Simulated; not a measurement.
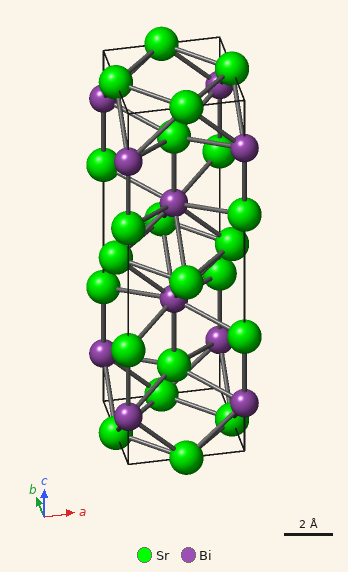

Starting structure of crystalline Sr2Bi (a generated structure, set up in I4/mmm). Style: ball-and-stick. Shown: the conventional cell (2 times the calculation's cell), from a free direction. Lengths and directions refer to the drawn axes.

Case: Ca → Sr on all its sites, cell and atoms relaxed.

Computed with DFT PBEsol, scalar-relativistic, plane waves, PAW.

The input:
```yaml
crystal:
  lattice:
    - [-2.5171159029, 2.5171159029, 8.8523774562]
    - [2.5171159029, -2.5171159029, 8.8523774562]
    - [2.5171159029, 2.5171159029, -8.8523774562]
  atoms:
    - { symbol: Sr, position: [0.5, 0.0, 0.5] }
    - { symbol: Sr, position: [0.0, 0.5, 0.5] }
    - { symbol: Sr, position: [0.325816599, 0.325816599, 0.0] }
    - { symbol: Sr, position: [0.674183401, 0.674183401, 0.0] }
    - { symbol: Bi, position: [0.1363658761, 0.1363658761, 0.0] }
    - { symbol: Bi, position: [0.8636341239, 0.8636341239, 0.0] }
basis:
  ecutwfc: 420
kpoints:
  mp_grid: { grid: [10, 10, 10] }
hamiltonian:
  xc: pbesol
scf:
  occupations: { method: gaussian, width: 0.1 }
output:
  forces: true
  stress: true
  eigenvalues: true
relax:
  adjacent_minimum: "off"
  f_tol: 0.01
  max_steps: 60
  cell: { stress_tol: 0.1 }
```

Command:
```bash
dft run input.yaml --threads 1 --pin off --max-ram 2560MiB --backend cpu --events-out ev --progress --plain --runs-dir out
```

Predict the outcome.

The largest moves relative to the cell, 0.056 Å, are those of Sr3 and Sr4. Sr3 goes along −c. Largest moves by element: Sr 0.056 Å, Bi 0.019 Å. The drawn cell changes as follows: a = b 5.034 → 5.038 Å (+0.1 %), c 17.705 → 17.897 Å (+1.1 %); the volume changes by +1.2 %. Near-neighbour distances that change, for instance: Sr3–Bi6 3.622 → 3.640 Å, Sr1–Bi5 3.488 → 3.494 Å. Bond angles that change, for instance: Bi6–Sr3–Bi6 158.7° → 156.2°. The space group stays I4/mmm (No. 139). After 2 accepted moves (3 points after the start) the energy has fallen by 2.8 meV per atom. Largest force component: 0.18 eV/Å at the start, 0.0056 eV/Å at the end. The pressure goes from 0.39 to 0.00 GPa. At 1 point the geometry stayed and the basis and grid were re-selected for the new cell (energy shift of less than 0.05 meV per atom at most each time).

After the run, drawn alike:

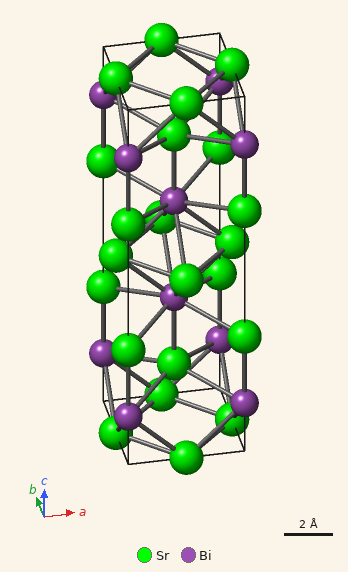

Cost: the PBEsol cell relaxation behind this (6 atoms in its input) took 4.4 min on one thread of Arm Neoverse V1, with a peak memory of 0.89 GiB. The host was shared, and the program was a development build.
